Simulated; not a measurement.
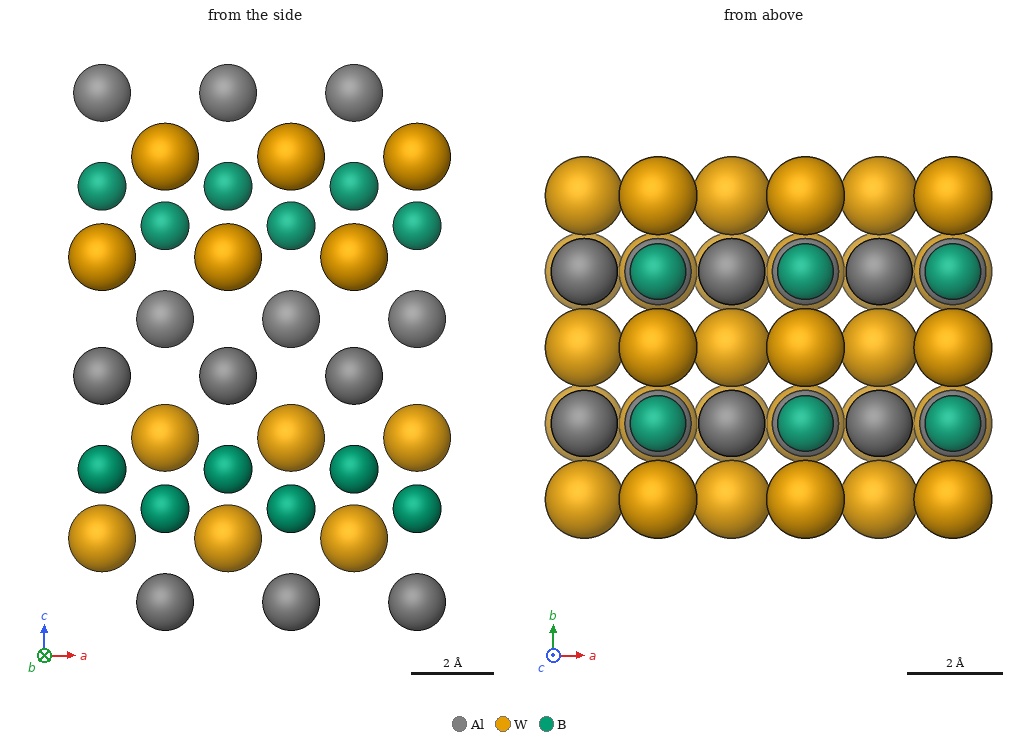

A spheres-only picture of a periodic slab, seen from the side and from above. The surface normal points up in side views; the vacuum is left out. 3×2 cells are drawn in the plane, with atoms at the edges repeated.

The cell holds 4 Al, 4 B, 4 W. The slab was cut from bulk AlBW (Cmcm).

Name the terminations.

Answer. The top face ends in Al, the bottom face in Al. The two faces are alike.

How far does the slab extend along the normal?

Answer. About 13 Å from the lowest to the highest atom.

Name the atomic layers in order from the top face down.

Answer. Twelve planes: Al / W / B / B / W / Al / Al / W / B / B / W / Al.

Which lattice plane is parallel to the surface?

Answer. (0 1 0).

Theory: DFT r2SCAN, scalar-relativistic, plane waves, PAW. Numerical settings: an energy cutoff of 500 eV, 11×11×1 k-mesh, Gaussian smearing of 0.1 eV, no spin polarisation.

What is the work function on either side?

Answer. 3.31 eV on both faces.

Starting structure: a structure based on an entry of the Crystallography Open Database, from which, or from its relaxed cell, a slab was cut. The atoms were relaxed in a fixed cell with the program, DFT r2SCAN, scalar-relativistic, plane waves, PAW.

The r2SCAN relaxation behind this (12 atoms in its input) took 7.8 min of wall time on one thread (processor not recorded). The program was a development build.
